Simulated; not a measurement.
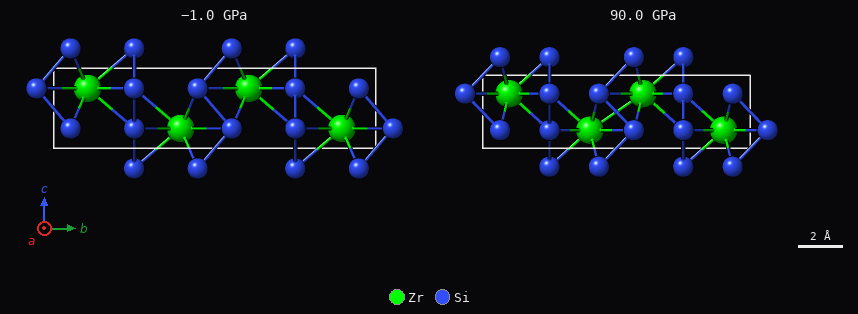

Crystalline ZrSi2 (set up in Cmcm), relaxed (cell and atoms) at several target pressures. The picture shows the first and the last member. Style: ball-and-stick. Shown: the conventional cell (2 times the calculation's cell), along the a axis. Lengths and directions refer to the drawn axes.

Computed with an electronic-structure code: DFT PBE, scalar-relativistic, plane waves, PAW. (plane-wave cutoff 420 eV; k-point mesh 10 × 10 × 10 at −1.0 to 50.0, 12 × 12 × 10 at 90.0 GPa; occupations gaussian; smearing width 0.1 eV; no spin polarisation; cell and atoms relaxed; force threshold 0.008 eV/Å)

```tsv
pressure (GPa)	volume (Å³/atom)	a (Å)	b (Å)	c (Å)
−1.0	16.939	3.713	14.851	3.687
0.0	16.799	3.705	14.788	3.679
1.0	16.666	3.696	14.735	3.672
4.0	?	?	?	?
12.0	15.469	3.622	14.211	3.606
25.0	14.451	3.559	13.728	3.549
50.0	13.099	3.476	13.054	3.464
90.0	11.704	3.387	12.331	3.363
```

One row is withheld. What does the calculation give there?

Murnaghan's form V = V₀(1 + B′P/B₀)^(−1/B′), with V₀ = 16.799 Å³ from the row at zero pressure, fits the other rows with B₀ = 127 GPa and B′ = 3.39 (largest miss 0.017 Å³). At 4.0 GPa it gives 16.799 × (1 + 3.39 × 4.0/127)^(−1/3.39) = 16.304 Å³ per atom. The calculation gives 16.293 Å³/atom (a = 3.674 Å, b = 14.577 Å, c = 3.651 Å). The estimate is 0.011 Å³/atom too high. From the first member to the last: Zr–Zr 3.635 → 2.967 Å, Si–Si 3.470 → 2.839 Å, Si–Si 3.456 → 2.828 Å. New near contacts form: Zr–Zr (3.64 → 2.97 Å).

The whole series:

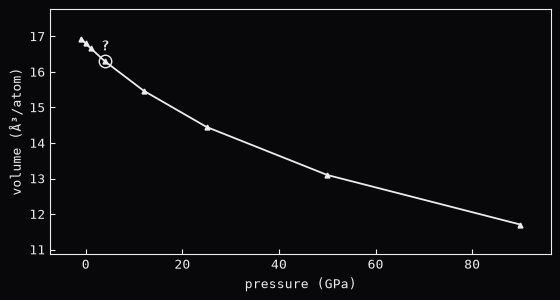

Timing: 8 of the runs behind this (inputs of 6 atoms) needed 2.5 to 4 min of wall time each (median 2.9 min), on one thread of Arm Neoverse V1. Of these: PBE cell relaxation, 3.2 min. Launch command: `dft run input.yaml --threads 1 --pin off --max-ram 2560MiB --backend cpu --events-out ev --progress --plain --runs-dir out`. The hosts were shared with other jobs. The program was a development build.
